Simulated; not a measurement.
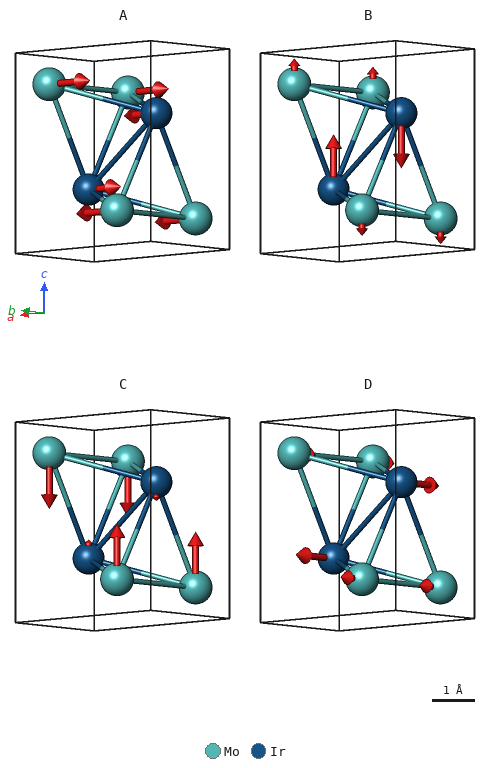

Four optical modes of a crystal of MoIr at the zone centre, in no order. The red arrows are the displacements of the atoms (eigenvector over the root of the mass), of arbitrary overall length and sign. Style: ball-and-stick. Shown: the cell of the calculation, from a free direction.

These are results of DFT PBE, scalar-relativistic, plane waves, PAW, not measurements. Settings: plane-wave cutoff 420 eV; k-point mesh 10 × 16 × 10; occupations fermi dirac; smearing width 0.15 eV; no spin polarisation.

The frequencies depend somewhat on the k-mesh and the smearing.

Rank the modes by frequency, softest first.

Answer. D (110 cm⁻¹), B (151 cm⁻¹), A (184 cm⁻¹), C (215 cm⁻¹). D, B₃g: All motion is along b; atoms of one kind move against one another, with no net shift of any sublattice; the kinetic energy is shared as Ir 92 %, Mo 8 %. B, A_g: All motion is along c; atoms of one kind move against one another, with no net shift of any sublattice; the kinetic energy is shared as Ir 96 %, Mo 4 %. A, B₂g: All motion is along a; atoms of one kind move against one another, with no net shift of any sublattice; the kinetic energy is shared as Ir 53 %, Mo 47 %. C, A_g: All motion is along c; atoms of one kind move against one another, with no net shift of any sublattice; the kinetic energy is shared as Mo 96 %, Ir 4 %. The crystal is metallic in this run.

The PBE phonon run behind this took 30 min (wall time) on one thread of Intel Xeon at 2.5 GHz (Skylake/Cascade Lake), with a peak memory of 1.8 GiB. Command: `dft run input.yaml --threads 1 --pin off --max-ram 2560MiB --backend cpu --events-out ev --progress --plain --runs-dir out`. The host was shared, and the program was a development build.
